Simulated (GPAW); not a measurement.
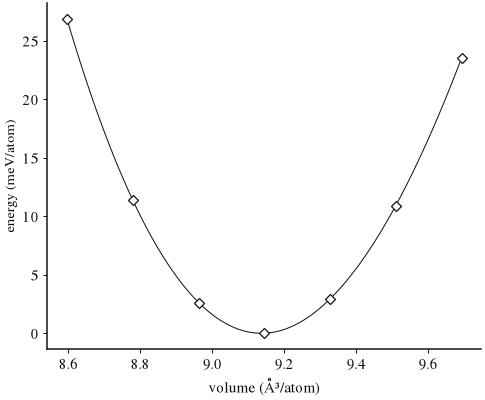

The picture above shows the energy against volume.

Computed with GPAW 26.7.0: PAW DFT in plane waves, on a grid or in atomic orbitals, no spin polarisation; energies at scaled volumes of the given cell, shape and fractions fixed, counted from the fit's minimum, third-order Birch-Murnaghan fit. Level: r2SCAN.

> For which of these solids was it computed?
A. BN, R3m (No. 160)
B. In, Im-3m (No. 229)
C. Cu, P6_3/mmc (No. 194)

A, BN: energy from 0.01 meV/atom to 26.88 meV/atom, V0 9.137 Å³/atom, B0 244 GPa. The others give: In, energy from 0.22 meV/atom to 13.14 meV/atom, V0 26.47 Å³/atom, B0 38.9 GPa; Cu, energy from 0.07 meV/atom to 37.57 meV/atom, V0 11.62 Å³/atom, B0 156 GPa.

For BN, limits of the calculation: the fit and the printed pressures may not fully agree, or the minimum may lie near the end of the range; the atomic fractions, and in a volume scan the shape, are frozen while scaling, which makes layered, chain and framework solids too stiff.

For Cu, limits of the calculation: the fit and the printed pressures may not fully agree, or the minimum may lie near the end of the range; the atomic fractions, and in a volume scan the shape, are frozen while scaling, which makes layered, chain and framework solids too stiff.

For In, limits of the calculation: the fit and the printed pressures may not fully agree, or the minimum may lie near the end of the range.

Time and hardware: 3 timed runs behind this (r2SCAN equation of state) needed 2.6 to 6.4 min of wall time each, on 1 to 4 threads or MPI ranks of Arm Neoverse V1 or Arm Neoverse V2. The hosts were shared with other jobs, which can slow a run.
